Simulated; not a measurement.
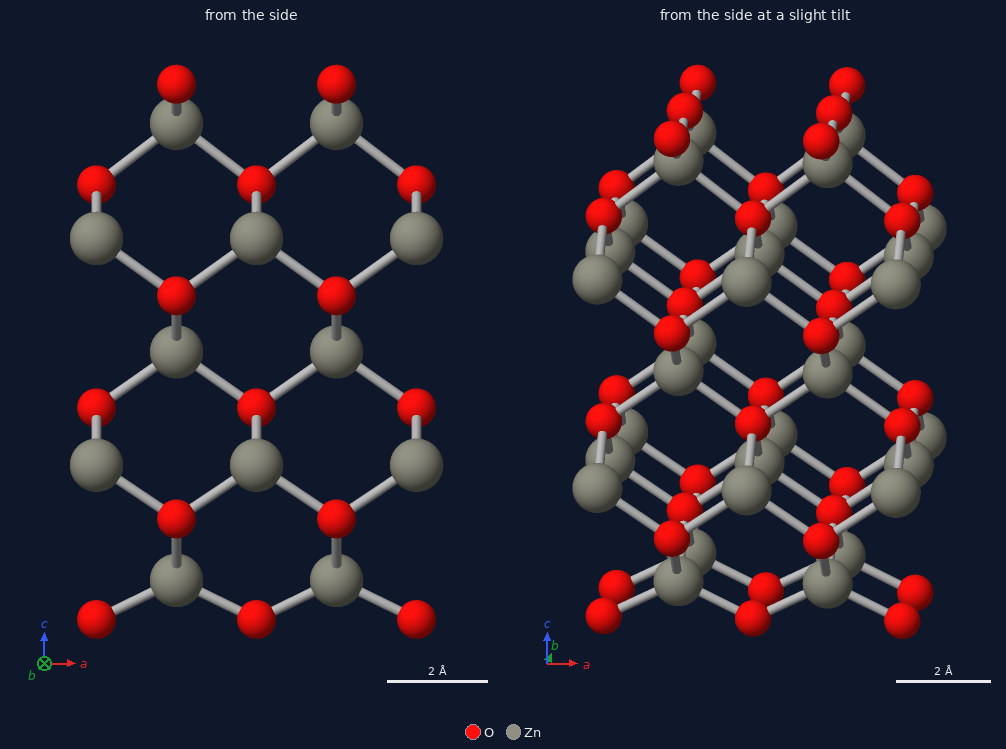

A ball-and-stick picture of a periodic slab, seen from the side and from the side at a slight tilt. The surface normal points up in side views; the vacuum is left out. 2×2 cells are drawn in the plane, with atoms at the edges repeated.

The cell holds 5 Zn, 6 O. The slab was cut from bulk ZnO (F-43m).

### Are the two faces alike, and what ends them?

The top face ends in O, the bottom face in O. The two faces are alike.

### How thick is it?

About 11 Å from the lowest to the highest atom.

### Name the atomic layers in order from the top face down.

Eleven planes: O / Zn / O / Zn / O / Zn / O / Zn / O / Zn / O.

### Along which plane was the crystal cut?

(1 0 0).

Origin of the cell: a structure based on an entry of the Crystallography Open Database, from which, or from its relaxed cell, a slab was cut. The atoms were relaxed in a fixed cell with the program, DFT PBEsol, scalar-relativistic, plane waves, PAW.

The PBEsol relaxation behind this (11 atoms in its input) needed 8.3 min of wall time on one thread (processor not recorded). The program was a development build.
